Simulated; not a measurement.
Run report: GaN, geometry relaxation (part 3 of 3)

The same run, continued: GaN (slab, 8 atoms in the cell); DFT PBEsol, scalar-relativistic, plane waves, PAW, no spin polarisation; cutoff 420 eV, 9×9×1 k-mesh, Gaussian smearing of 0.05 eV. The structure derives from an entry of the Crystallography Open Database. The input holds or restrains some coordinates. It belongs to a series of runs on one base structure; here: clean slab, lower half held.

Geometry of the input (Å; fractional positions):
```
3.1826  0.0000  0.0000
-1.5913  2.7562  0.0000
0.0000  0.0000  25.4180
N  0.3333  0.6667  0.3344
Ga 0.6667  0.3333  0.3596
N  0.6667  0.3333  0.4364
Ga 0.3333  0.6667  0.4616
N  0.3333  0.6667  0.5384
Ga 0.6667  0.3333  0.5636
N  0.6667  0.3333  0.6404
Ga 0.3333  0.6667  0.6656
```

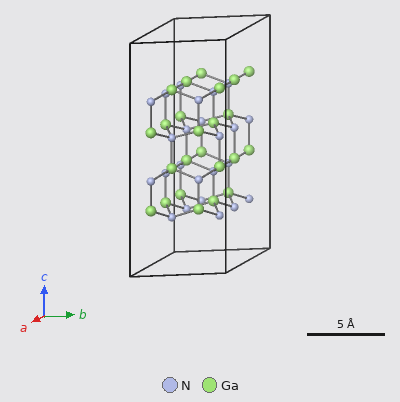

**Figure 1.** The geometry at step 5 of the log (ball-and-stick view of the 3 × 2 repeat of the cell, with the vacuum cut short, seen slightly off an axis).

**Key numbers**

```csv
quantity,value
outcome,converged under the restraints of the input
electrons treated,72
free energy,−16487.8232 eV
"work function, top face",3.94 eV
"work function, bottom face",7.69 eV
Fermi energy,0.944 eV
gap on the k-point mesh,none (metallic)
final volume,222.96 Å³
work function (upper face),3.94 eV
"largest force (length of the vector) at the end, held atoms and coordinates included",2.376 eV/Å
wall time,22 s (CPU time 78 s)
peak memory,0.64 GiB
```

**Remarks**

The program warns: the exchange-correlation potential is rough where the density is thin.
